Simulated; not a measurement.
Cd₂TeSe

```
Cd Te Se
1.0
     4.53338    0.00000    0.00000
    -2.26669    3.92602    0.00000
     0.00000    0.00000   22.21239
Cd Te Se
6 3 3
Direct
  0.00000 0.00000 0.00507
  0.66667 0.33333 0.33841
  0.33333 0.66667 0.67174
  0.33333 0.66667 0.16185
  0.00000 0.00000 0.49518
  0.66667 0.33333 0.82851
  0.33333 0.66667 0.29072
  0.00000 0.00000 0.62405
  0.66667 0.33333 0.95739
  0.00000 0.00000 0.12569
  0.66667 0.33333 0.45903
  0.33333 0.66667 0.79236
```

Space group R3m; a structure taken from a database or generated by program, which may or may not match a known phase.

Method: DFT PBE, scalar-relativistic, plane waves, PAW.

Q: Predict the valence pseudo-density and electron localisation function between the atoms.

A: Cd–Se (2.68 Å): the density is about 0.36 e/Å³ at the midpoint; the ELF is about 0.40 at the midpoint and 0.15 at its lowest between the atoms.

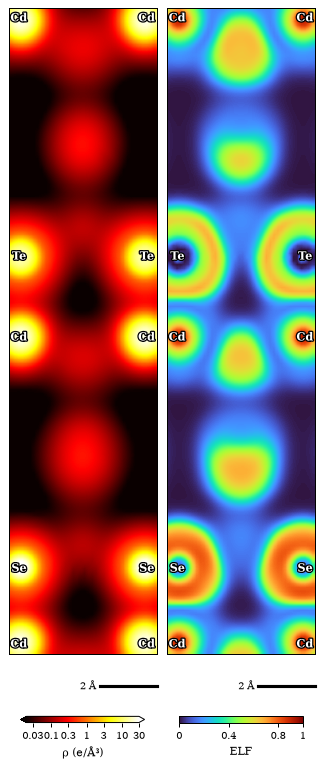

Computed valence pseudo-density and electron localisation function on the (100) plane of the conventional cell, in this order. 

The density is the valence pseudo-density of a PAW calculation; it isn't the true density close to the nuclei.

Timing: the PBE cell relaxation behind this (4 atoms in its input) needed 7.9 min of wall time on one thread of Arm Neoverse V2, with a peak memory of 0.96 GiB. Command: `dft run input.yaml --threads 1 --pin off --max-ram 2560MiB --backend cpu --events-out ev --progress --plain --runs-dir out`. The host was shared with other jobs. The program was a development build.
